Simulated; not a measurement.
CuF2

```
Cu F
1.0
     4.42199   -0.00001   -0.05099
    -0.00002    8.36054    0.00000
    -0.40814    0.00000    3.14872
Cu F
4 8
Cartesian
  4.4214 0.0023 -0.0497
  4.4214 4.1826 -0.0497
  2.0064 2.0925 1.5501
  2.0063 6.2727 1.5501
  1.1189 1.4706 0.0013
  1.1189 5.6508 0.0013
  0.8869 3.5608 1.5501
  0.8869 7.7410 1.5501
  2.8939 2.7143 3.0989
  2.8938 6.8946 3.0990
  3.1258 0.6242 1.5502
  3.1258 4.8045 1.5502
```

Space group P2₁/c; computed pressure about 20 GPa in this cell; spin-polarised.

Computed with DFT, PAW plane waves, r2SCAN.

In a PAW calculation such maps are meaningful between the atoms, not at the nuclei.

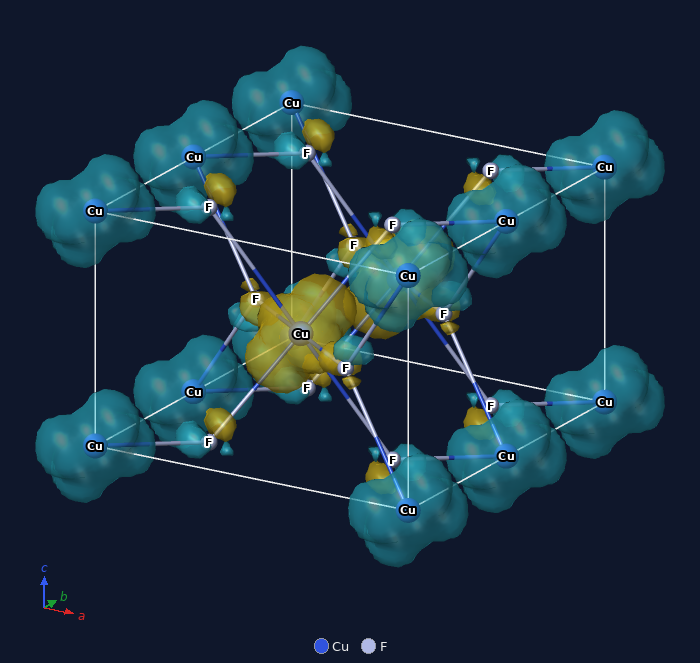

Figure 1. Isosurfaces of the spin density (up minus down) at +0.1 (yellow) and −0.1 e/Å³ (cyan), seen slightly off an axis. Sticks mark near contacts.

Where is the spin, and how is it ordered?

The spin density sits on Cu: +0.7 μB (×2) and −0.7 μB (×2) in one cell of 12 atoms: antiferromagnetic in this solution, which needn't be the ground state, with some nearest magnetic neighbours parallel and some opposed. The cell of the calculation (12 atoms) carries 0.0 μB of net spin moment.

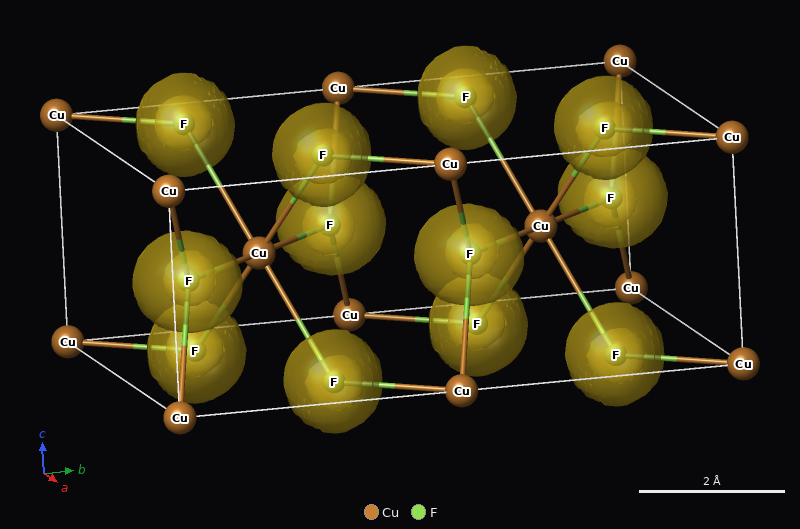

Figure 2. Isosurface of the electron localisation function at 0.75 (yellow), seen slightly off an axis. Only the valence region is drawn (cores and ρ < 0.01 e/Å³ removed). Sticks mark near contacts.

Describe the localisation domains.

At this value the surface marks out eight regions wrapped around F (the valence shell of each), counted in one cell of 12 atoms. Regions shared between cells count once. Profiles from the grid: Cu–F (1.85 Å): the ELF peaks at about 0.80 in the valence shell of F, 0.6 Å from its nucleus, and is about 0.15 at the midpoint: no shared electron pair shows on this line. Cu–F (1.89 Å): the ELF peaks at about 0.80 in the valence shell of F, 0.6 Å from its nucleus, and is about 0.15 at the midpoint; no localised pair shows between them.

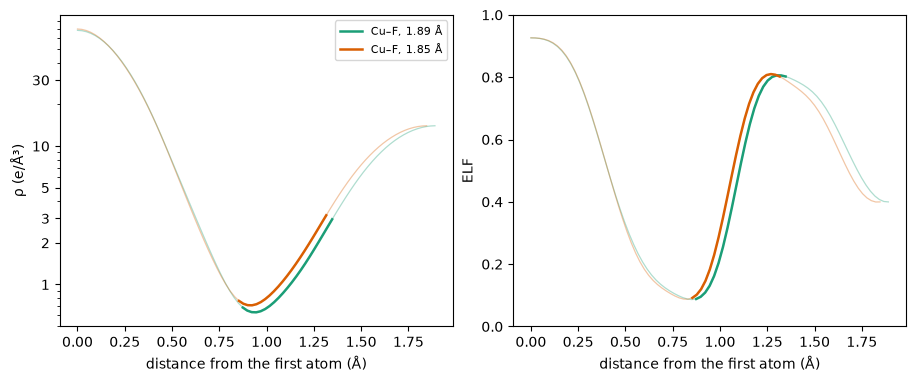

Figure 3. Valence electron density and ELF along straight lines between neighbouring atoms. Thin, pale parts lie inside the atomic spheres.

Compare the contacts.

Cu–F (1.89 Å): ρ at the midpoint is about 0.63 e/Å³; the ELF peaks at about 0.80 in the valence shell of F, 0.6 Å from its nucleus, and is about 0.15 at the midpoint: no localised pair shows between them.
Cu–F (1.85 Å): the density is about 0.71 e/Å³ at the midpoint; the ELF peaks at about 0.80 in the valence shell of F, 0.6 Å from its nucleus, and is about 0.15 at the midpoint: no localised pair shows between them.

What Bader charges does the calculation give?

Electrons move from Cu towards F. Bader charges: Cu +1.43 and F −0.71 e.

Cost: the run behind this (12 atoms in its input) took 14 min on 2 threads of Intel Xeon 6975P-C (Granite Rapids), with a peak memory of 1.2 GiB. Command: `dft run input.yaml --threads 2 --pin off --max-ram 4096MiB --backend cpu --events-out ev --progress --plain --runs-dir out`. The host was shared, so the time is rough. The program was a development build.
